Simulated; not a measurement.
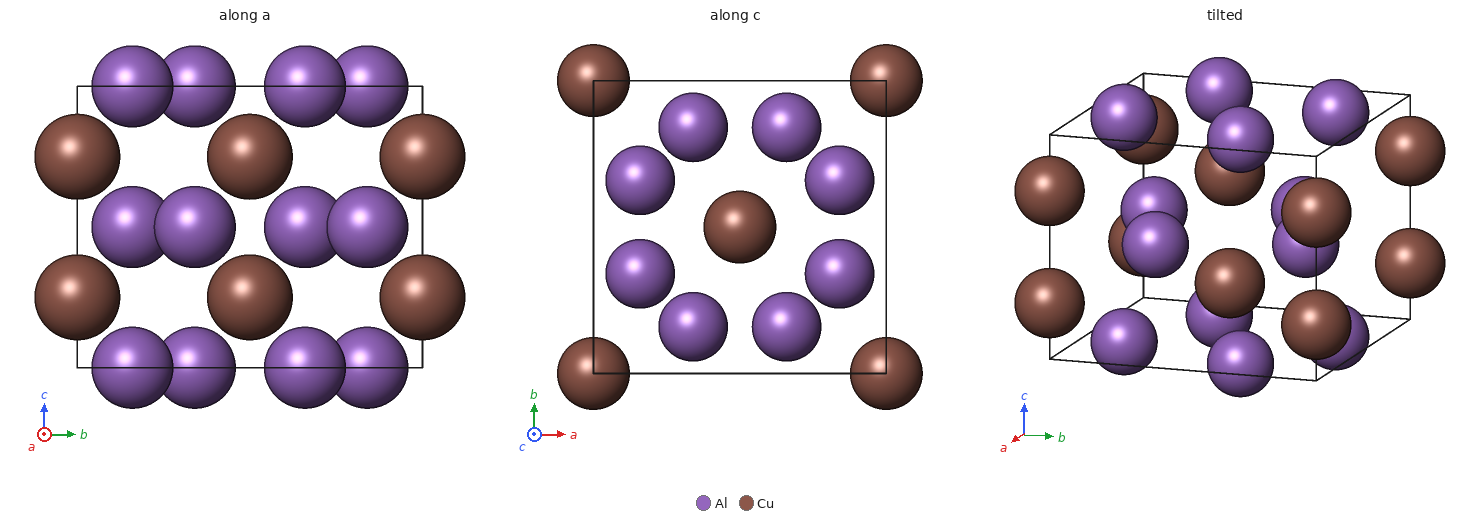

The crystal in a spheres-only representation, seen along the a axis, along the c axis and slightly off an axis. The wireframe shows the conventional unit cell.

Cell parameters: a = 5.98 Å, b = 5.98 Å, c = 4.88 Å, α = 90.00°, β = 90.00°, γ = 90.00°.

The composition is Al$_{2}$Cu.

Q: What are the crystal system and the lattice centring?

A: Body-centred tetragonal.

Q: Give the space group.

A: I4/mcm (No. 140), with Al on 8h and Cu on 4a.

It goes back to a structure listed in the Materials Project. It was relaxed with DFT PBEsol, scalar-relativistic, plane waves, PAW under a constraint or pressure on the cell, so some stress remains.

Cost: the PBEsol cell relaxation behind this (12 atoms in its input) needed 51 s of wall time on one thread of AMD EPYC 9R14 (Zen 4), with a peak memory of 0.73 GiB. The host was shared, so the time is rough. The program was a development build.
